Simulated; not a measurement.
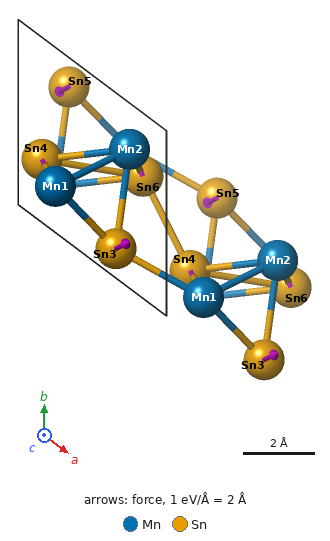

Starting geometry of a crystal of MnSn2 (set up in I4/mcm) with the computed forces as purple arrows. The picture is a ball-and-stick view of the cell of the calculation, repeated 2 × 1 × 1 with one cell outlined, seen along the c axis.

The calculation used DFT PBE, scalar-relativistic, plane waves, PAW.

The input:
```yaml
crystal:
  lattice:
    - [-3.32299995, 3.32299995, 2.7125001]
    - [3.32299995, -3.32299995, 2.7125001]
    - [3.32299995, 3.32299995, -2.7125001]
  atoms:
    - { symbol: Mn, position: [0.25, 0.25, 0.0], spin: -3.06 }
    - { symbol: Mn, position: [0.75, 0.75, 0.0], spin: 3.06 }
    - { symbol: Sn, position: [0.65900001, 0.15900001, 0.81800002] }
    - { symbol: Sn, position: [0.15900001, 0.34099999, 0.5] }
    - { symbol: Sn, position: [0.34099999, 0.84099999, 0.18199998] }
    - { symbol: Sn, position: [0.84099999, 0.65900001, 0.5] }
basis:
  ecutwfc: 420
kpoints:
  mp_grid: { grid: [10, 10, 10] }
hamiltonian:
  xc: pbe
scf:
  occupations: { method: gaussian, width: 0.1 }
output:
  forces: true
  stress: true
  eigenvalues: true
  populations: true
  write_density: true
  write_potential: true
  elf: true
  volumetric_format: npy
magnetization:
  spin_polarized: true
relax:
  adjacent_minimum: "off"
  f_tol: 0.01
  max_steps: 80
  cell: { stress_tol: 0.05 }
```

Command:
```bash
dft run input.yaml --threads 1 --pin off --max-ram 2560MiB --backend cpu --events-out ev --progress --plain --runs-dir out
```

What follows when this structure is relaxed?

Answer. It isn't relaxed: the largest force vector, on Sn atoms, is 0.44 eV/Å. The atoms end up moving mostly along the starting forces (cosine between the two patterns 1.00). The largest moves relative to the cell, 0.080 Å, are those of Sn3, Sn4, Sn5 and Sn6. Sn6 goes along [−1 1 0]. Mn stays in place. The volume changes by +4.3 %, with a = b = c 5.426 → 5.496 Å (+1.3 %), α 104.5° → 104.8°, β 104.5° → 104.8°, γ 120.0° → 119.3°. Some distances before and after: Sn3–Sn5 2.989 → 3.177 Å, Mn1–Mn2 2.712 → 2.779 Å, Sn3–Sn5 (another image) 3.207 → 3.189 Å, Mn1–Sn3 2.845 → 2.857 Å. The space group stays I4/mcm (No. 140). The energy falls by 14.9 meV per atom in 5 accepted moves (6 points after the start). The largest force component goes from 0.31 to under 0.0001 eV/Å. Pressure: 2.09 GPa at the start and 0.00 GPa at the end. The SCF was repeated once at an unchanged geometry on a basis and grid sized afresh for the cell, which shifted the energy by 0.3 meV per atom at most. The run may lie on a higher electronic state than the lowest, so the end point isn't shown to be the ground-state structure. The run took 23 min on 1 thread of AMD EPYC 7R43 64-Core Processor (Zen 3), with other jobs on the host, peak memory 1.2 GiB.
